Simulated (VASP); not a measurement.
Cs2CdCl4 (space group I4/mmm, No. 139). Coordinates: an entry of the Crystallography Open Database, as set up for an electronic-structure calculation.

```cif
data_structure
_symmetry_space_group_name_H-M 'P 1'
_symmetry_Int_Tables_number 1
_cell_length_a 5.2600
_cell_length_b 5.2600
_cell_length_c 16.8800
_cell_angle_alpha 90.000
_cell_angle_beta 90.000
_cell_angle_gamma 90.000
_cell_volume 467.03
loop_
_atom_site_label
_atom_site_type_symbol
_atom_site_fract_x
_atom_site_fract_y
_atom_site_fract_z
_atom_site_occupancy
Cs1 Cs 0.50000 0.50000 0.14300 1
Cs2 Cs 0.00000 0.00000 0.35700 1
Cd1 Cd 0.00000 0.00000 0.00000 1
Cl1 Cl 0.50000 0.00000 0.00000 1
Cl2 Cl 0.00000 0.50000 0.00000 1
Cl3 Cl 0.50000 0.50000 0.35100 1
Cl4 Cl 0.00000 0.00000 0.14900 1
Cs3 Cs 0.00000 0.00000 0.64300 1
Cs4 Cs 0.50000 0.50000 0.85700 1
Cd2 Cd 0.50000 0.50000 0.50000 1
Cl5 Cl 0.00000 0.50000 0.50000 1
Cl6 Cl 0.50000 0.00000 0.50000 1
Cl7 Cl 0.00000 0.00000 0.85100 1
Cl8 Cl 0.50000 0.50000 0.64900 1
```

Bonds are taken as Cd–Cl below 3 Å; Cs is left out of the net, as the electropositive filling of the structure. Atoms with one bond or none are removed and atoms with two bonds are replaced by edges, until no such atom is left.

What net does this leave?

The result is a uninodal 4-connected, two-periodic (layers) net: Cd is a 4-connected node. Cl(4c) becomes part of the edges. Cl(4e) drops out. It is the sql net, known from the square lattice. The layers lie parallel to (001).

```tsv
node	links	point symbol	coordination sequence
Cd	4	4⁴·6²	4 8 12 16 20
```

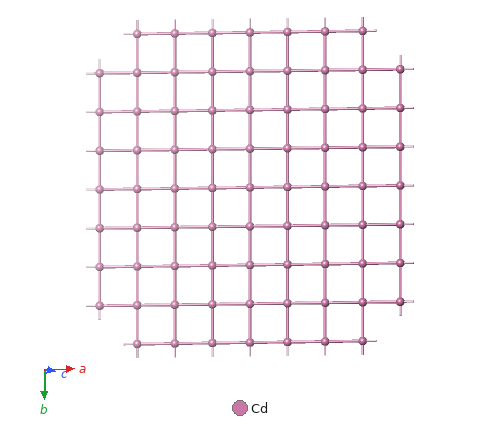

Nodes are coloured by topological kind. One layer is drawn. Short stubs are edges that leave the cut-out.

Time and hardware: the PBE single point behind this (7 atoms in its input) took 23 min (wall time) on one MPI rank of Intel Xeon Platinum 8259CL (Skylake/Cascade Lake). Launch command: `mpirun -np 1 vasp_std > vasp.out`. The host was shared, so the time is rough.
